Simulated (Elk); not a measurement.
# InAs (Fm-3m) in Elk: single point with PBE

Aim: the single point of InAs with PBE.

Everything below comes from runs of Elk 11.2.3 (patched build). Logs are shortened: lines on timing, memory, paths and dates and some standing lists are left out, and cuts for length are marked.

**1. The crystal as given**

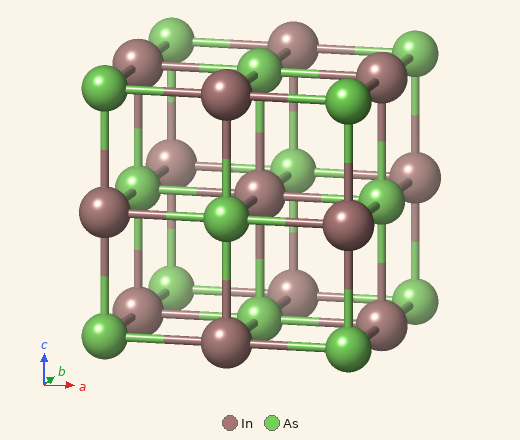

The structure, seen slightly off an axis (indium brown, arsenic green).

Measurements of this composition are mostly on another form, of space group No. 216.

**2. Single point, PBE**

The input, elk.in:

```
tasks
  0

xctype
  20

rgkmax
  8.0

gmaxvr
  14.0

lmaxapw
  9

lmaxo
  8

nrmtscf
  1.5

nempty
  8

epspot
  1e-06

epsengy
  1e-05

maxscl
  120

stype
  3

swidth
  0.001837466

tforce
  .true.

sppath
  './'

avec
  0.00000000000 5.43731653729 5.43731653729
  5.43731653729 0.00000000000 5.43731653729
  5.43731653729 5.43731653729 0.00000000000

atoms
  2
  'In.in'
  1
  0.5000000000 0.5000000000 0.5000000000   0.000 0.000 0.000
  'As.in'
  1
  0.0000000000 0.0000000000 0.0000000000   0.000 0.000 0.000

ngridk
  8 8 8
```

The input, In.in:

```
 'In'                                       : spsymb
 'indium'                                   : spname
  -49.0000                                  : spzn
   209300.4102                              : spmass
  0.285714E-06    2.6000    54.7600    600    : rminsp, rmt, rmaxsp, nrmt
  16                                        : nstsp
   1   0   1   2.00000  T                   : nsp, lsp, ksp, occsp, spcore
   2   0   1   2.00000  T
   2   1   1   2.00000  T
   2   1   2   4.00000  T
   3   0   1   2.00000  T
   3   1   1   2.00000  T
   3   1   2   4.00000  T
   3   2   2   4.00000  T
   3   2   3   6.00000  T
   4   0   1   2.00000  T
   4   1   1   2.00000  F
   4   1   2   4.00000  F
   4   2   2   4.00000  F
   4   2   3   6.00000  F
   5   0   1   2.00000  F
   5   1   1   1.00000  F
   1                                        : apword
    0.1500   0  F                           : apwe0, apwdm, apwve
   0                                        : nlx
   5                                        : nlorb
   0   2                                    : lorbl, lorbord
    0.1500   0  F                           : lorbe0, lorbdm, lorbve
    0.1500   1  F
   1   2                                    : lorbl, lorbord
    0.1500   0  F                           : lorbe0, lorbdm, lorbve
    0.1500   1  F
   2   2                                    : lorbl, lorbord
    0.1500   0  F                           : lorbe0, lorbdm, lorbve
    0.1500   1  F
   1   2                                    : lorbl, lorbord
    0.1500   0  F                           : lorbe0, lorbdm, lorbve
   -2.7840   0  T
   2   2                                    : lorbl, lorbord
    0.1500   0  F                           : lorbe0, lorbdm, lorbve
   -0.6687   0  T
```

The input, As.in:

```
 'As'                                       : spsymb
 'arsenic'                                  : spname
  -33.0000                                  : spzn
   136573.7220                              : spmass
  0.348155E-06    2.4000    44.7786    500    : rminsp, rmt, rmaxsp, nrmt
  12                                        : nstsp
   1   0   1   2.00000  T                   : nsp, lsp, ksp, occsp, spcore
   2   0   1   2.00000  T
   2   1   1   2.00000  T
   2   1   2   4.00000  T
   3   0   1   2.00000  T
   3   1   1   2.00000  T
   3   1   2   4.00000  T
   3   2   2   4.00000  F
   3   2   3   6.00000  F
   4   0   1   2.00000  F
   4   1   1   1.00000  F
   4   1   2   2.00000  F
   1                                        : apword
    0.1500   0  F                           : apwe0, apwdm, apwve
   0                                        : nlx
   5                                        : nlorb
   0   2                                    : lorbl, lorbord
    0.1500   0  F                           : lorbe0, lorbdm, lorbve
    0.1500   1  F
   1   2                                    : lorbl, lorbord
    0.1500   0  F                           : lorbe0, lorbdm, lorbve
    0.1500   1  F
   2   2                                    : lorbl, lorbord
    0.1500   0  F                           : lorbe0, lorbdm, lorbve
    0.1500   1  F
   2   2                                    : lorbl, lorbord
    0.1500   0  F                           : lorbe0, lorbdm, lorbve
   -1.4917   0  T
   0   2                                    : lorbl, lorbord
    0.1500   0  F                           : lorbe0, lorbdm, lorbve
   -0.5401   0  T
```

Potentials or basis: APW+lo.

Started as:

```bash
$ OMP_NUM_THREADS=2 elk
```

INFO.OUT:

```text
┌─────────────────────────┐
│ Elk code version 11.2.3 │
└─────────────────────────┘

All units are atomic (Hartree, Bohr, etc.)

┌─────────────────────────────────────────────────┐
│ Ground-state run starting from atomic densities │
└─────────────────────────────────────────────────┘

Lattice vectors :
   0.000000000       5.437316537       5.437316537
   5.437316537       0.000000000       5.437316537
   5.437316537       5.437316537       0.000000000

Reciprocal lattice vectors :
 -0.5777836608      0.5777836608      0.5777836608
  0.5777836608     -0.5777836608      0.5777836608
  0.5777836608      0.5777836608     -0.5777836608

Unit cell volume      :    321.5021231
Brillouin zone volume :   0.7715352268

Muffin-tin inner radius fraction :   0.1000000000E-01

Nuclei treated as point charges

Species : 1 (In)
 parameters loaded from : In.in
 name : indium
 nuclear charge    :   -49.00000000
 electronic charge :    49.00000000
 atomic mass :    209300.4102
 muffin-tin radius :    2.600000000
 number of radial points in muffin-tin :    897
 inner part over the whole radius :   0.9845637000E-02
 number on inner part of muffin-tin    :    645
 approximate nuclear radius :   0.8768807633E-04
 number of mesh points to nuclear radius :    335
 atomic positions (lattice), magnetic fields (Cartesian) :
  1 :   0.00000000  0.00000000  0.00000000    0.00000000  0.00000000  0.00000000

Species : 2 (As)
 parameters loaded from : As.in
 name : arsenic
 nuclear charge    :   -33.00000000
 electronic charge :    33.00000000
 atomic mass :    136573.7220
 muffin-tin radius :    2.400000000
 number of radial points in muffin-tin :    749
 inner part over the whole radius :   0.9843946925E-02
 number on inner part of muffin-tin    :    535
 approximate nuclear radius :   0.7712558785E-04
 number of mesh points to nuclear radius :    270
 atomic positions (lattice), magnetic fields (Cartesian) :
  1 :   0.50000000  0.50000000  0.50000000    0.00000000  0.00000000  0.00000000

Total number of atoms per unit cell :    2
Total muffin-tin volume :    131.5280124
 ratio of muffin-tin to unit cell volume :   0.4091046466

Spin treatment :
 spin-unpolarised

Number of Bravais lattice symmetries :   48
Number of crystal symmetries         :   48
Crystal has inversion symmetry
Real symmetric eigensolver will be used

k-point grid :      8     8     8
k-point offset :    0.000000000       0.000000000       0.000000000
k-point set is reduced with full crystal symmetry group
Total number of k-points :       29

Muffin-tin radius times maximum |G+k| :    8.000000000
 using average radius
Maximum |G+k| for APW functions       :    3.200000000
Maximum (1/2)|G+k|²                   :    5.120000000
Maximum |G| for potential and density :    14.00000000
Constant for pseudocharge density :    9
 order of it for each species :   16  16
 order of it for pair densities of each species (exact exchange by exxq0 0: 18) :   14  12
Radial integration step length :    1

G-vector grid sizes :     35    35    35
Number of G-vectors :    15009

Maximum angular momentum used for
 APW functions            :    9
 outer part of muffin-tin :    8
 inner part of muffin-tin :    2

Total nuclear charge    :   -82.00000000
Total core charge       :    48.00000000
Total valence charge    :    34.00000000
Total excess charge     :    0.000000000
Total electronic charge :    82.00000000

Effective Wigner radius, rₛ :   0.9781988048

Number of empty states         :     16
Total number of valence states :     34
Total number of core states    :     48

Third-order local-orbitals added for an l without core states : T
Total number of local-orbitals :     37

Exchange-correlation functional :     20     0     0
 Perdew-Burke-Ernzerhof, Phys. Rev. Lett. 77, 3865 (1996)
 gradient requirement :    1
 generalised gradient approximation (GGA)

Smearing type :    3
[... 16 lines left out ...]

Energies :
 Fermi                       :     0.89542731915807E-01
 sum of occupied eigenvalues :     -4854.9180710701
 electron kinetic            :      8491.6386446819
 core electron kinetic       :      8101.1544604753
 Coulomb                     :     -16392.611089476
 Coulomb potential           :     -13023.433532251
 nuclear-nuclear             :     -897.74821156197
 electron-nuclear            :     -17985.233033186
 Madelung                    :     -9880.8943233501
 xc potential                :     -323.12318350101
 exchange                    :     -239.58647291398
 correlation                 :     -4.2581305059395
 electron entropic           :    -0.37963911562115E-03
 total energy                :     -8144.8174278527

Density of states at Fermi energy :    34.48678913
 (states/Hartree/unit cell)

Estimated indirect band gap :   0.1633064487E-02
 from k-point 28 to k-point 5
Estimated direct band gap   :   0.4226255564E-01
 at k-point 12

Charges :
 core                        :    48.00000000
 valence                     :    34.00000000
 interstitial                :    3.322921806
 muffin-tins (core leakage)
  species : 1 (In)
   atom 1                    :    47.11543311     (  0.1320524076E-03)
  species : 2 (As)
   atom 1                    :    31.56164508     (  0.1405979332E-03)
 total in muffin-tins        :    78.67707819
 total calculated charge     :    81.99967641
 total charge                :    82.00000000
 error                       :   0.3235867496E-03

┌─────────────────┐
│ Loop number : 2 │
└─────────────────┘

Energies :
 Fermi                       :     0.90660035987901E-01
 sum of occupied eigenvalues :     -4854.8677095351
 electron kinetic            :      8491.4792869915
 core electron kinetic       :      8101.0333930513
 Coulomb                     :     -16392.634766482
 Coulomb potential           :     -13023.403629540
 nuclear-nuclear             :     -897.74821156197
 electron-nuclear            :     -17985.307986339
 Madelung                    :     -9880.9329517116
 xc potential                :     -322.94336698668
 exchange                    :     -239.58777971378
 correlation                 :     -4.2581756502584
 electron entropic           :    -0.38433934479340E-03
 total energy                :     -8145.0018191934

Density of states at Fermi energy :    34.95235565
 (states/Hartree/unit cell)

Estimated indirect band gap :   0.1841669006E-02
 from k-point 28 to k-point 5
Estimated direct band gap   :   0.4231702297E-01
 at k-point 12

Charges :
 core                        :    48.00000000
 valence                     :    34.00000000
 interstitial                :    3.322919631
 muffin-tins (core leakage)
  species : 1 (In)
   atom 1                    :    47.11882164     (  0.1319354099E-03)
  species : 2 (As)
   atom 1                    :    31.55825873     (  0.1406341154E-03)
 total in muffin-tins        :    78.67708037
 total calculated charge     :    81.99967654
 total charge                :    82.00000000
 error                       :   0.3234562214E-03

RMS change in Kohn-Sham potential (target) :   0.1289822341     (  0.1000000000E-05)
Absolute change in total energy (target)   :   0.1843913407     (  0.1000000000E-04)

[... 13 loops left out; their totals and residuals stand in TOTENERGY.OUT and RMSDVS.OUT ...]

┌──────────────────┐
│ Loop number : 16 │
└──────────────────┘

Energies :
 Fermi                       :     0.20912123808696
 sum of occupied eigenvalues :     -4846.8020811969
 electron kinetic            :      8492.6848292664
 core electron kinetic       :      8100.6246266619
 Coulomb                     :     -16393.144059080
 Coulomb potential           :     -13021.544932307
 nuclear-nuclear             :     -897.74821156197
 electron-nuclear            :     -17987.977768878
 Madelung                    :     -9882.3715929267
 xc potential                :     -317.94197815621
 exchange                    :     -239.64134063485
 correlation                 :     -4.2594419931594
 electron entropic           :    -0.42422045795964E-03
 total energy                :     -8144.3604366623

Density of states at Fermi energy :    37.66359328
 (states/Hartree/unit cell)

Estimated indirect band gap :   0.4098006902E-02
 from k-point 14 to k-point 10
Estimated direct band gap   :   0.4434385993E-01
 at k-point 12

Charges :
 core                        :    48.00000000
 valence                     :    34.00000000
 interstitial                :    3.288541772
 muffin-tins (core leakage)
  species : 1 (In)
   atom 1                    :    47.29383370     (  0.1271804626E-03)
  species : 2 (As)
   atom 1                    :    31.41762453     (  0.1402548789E-03)
 total in muffin-tins        :    78.71145823
 total calculated charge     :    81.99968429
 total charge                :    82.00000000
 error                       :   0.3157099563E-03

RMS change in Kohn-Sham potential (target) :   0.1250028708E-07 (  0.1000000000E-05)
Absolute change in total energy (target)   :   0.4850871846E-05 (  0.1000000000E-04)

Convergence targets achieved

┌──────────────────┐
│ Loop number : 17 │
└──────────────────┘

Energies :
 Fermi                       :     0.20912124269167
 sum of occupied eigenvalues :     -4846.8020806664
 electron kinetic            :      8492.6848298179
 core electron kinetic       :      8100.6246268006
 Coulomb                     :     -16393.144059206
 Coulomb potential           :     -13021.544932392
 nuclear-nuclear             :     -897.74821156197
 electron-nuclear            :     -17987.977768985
 Madelung                    :     -9882.3715930101
 xc potential                :     -317.94197809229
 exchange                    :     -239.64134063305
 correlation                 :     -4.2594419937660
 electron entropic           :    -0.42422046481064E-03
 total energy                :     -8144.3604362355

Density of states at Fermi energy :    37.66359422
 (states/Hartree/unit cell)

Estimated indirect band gap :   0.4098006426E-02
 from k-point 14 to k-point 10
Estimated direct band gap   :   0.4434386001E-01
 at k-point 12

Charges :
 core                        :    48.00000000
 valence                     :    34.00000000
 interstitial                :    3.288541782
 muffin-tins (core leakage)
  species : 1 (In)
   atom 1                    :    47.29383369     (  0.1271804613E-03)
  species : 2 (As)
   atom 1                    :    31.41762453     (  0.1402548789E-03)
 total in muffin-tins        :    78.71145822
 total calculated charge     :    81.99968429
 total charge                :    82.00000000
 error                       :   0.3157099572E-03

┌──────────────────────────────┐
│ Self-consistent loop stopped │
└──────────────────────────────┘

Warning : core states of species 1 leak from the muffin-tin :   0.1271804613E-03

Warning : core states of species 2 leak from the muffin-tin :   0.1402548789E-03

Wrote STATE.OUT

Warning : forces can be off the total's slope at a low rgkmax or by a GGA

Forces :
 species :    1 (In)
  atom :    1
   Hellmann-Feynman          :    -0.00000000   -0.00000000   -0.00000000
   IBS                       :     0.00000000    0.00000000    0.00000000
   total force               :     0.00000000   -0.00000000   -0.00000000
   total magnitude           :     0.00000000
 species :    2 (As)
  atom :    1
   Hellmann-Feynman          :     0.00000000    0.00000000   -0.00000000
   IBS                       :    -0.00000000   -0.00000000    0.00000000
   total force               :    -0.00000000    0.00000000    0.00000000
   total magnitude           :     0.00000000
```

It took 13 s on 2 threads of Arm Neoverse V2, shared host; peak memory 0.1 GiB.

What came out:

* Free energy: -221619.3376 eV
* Band gap on the k mesh: none (metal or under the smearing width)
* Density of states at the Fermi level: 1.38 states/eV per cell

Levels at points of the mesh, in eV from the Fermi level:
```csv
k point,band 14,band 15,band 16,band 17,band 18,band 19,band 20,band 21
"(0.00, 0.00, 0.00)",-12.11,-0.67,-0.21,-0.21,-0.21,7.19,7.19,7.19
"(0.50, 0.00, 0.00)",-10.45,-6.50,0.17,0.17,2.12,3.28,3.28,4.40
"(0.50, 0.50, 0.00)",-9.58,-4.70,-2.93,-2.23,-2.23,3.88,9.21,9.21
```

Caveat: some core charge leaks from the spheres.

**3. For comparison**

An earlier run on the cell as given: functional PBE; potentials or basis APW+lo converged; rgkmax 10; k mesh 8 × 8 × 8; occupations fermi-dirac, width 0.05 eV; no spin polarisation.

* Band gap on the k mesh: none (metal or under the smearing width)
* Density of states at the Fermi level: 1.39 states/eV per cell
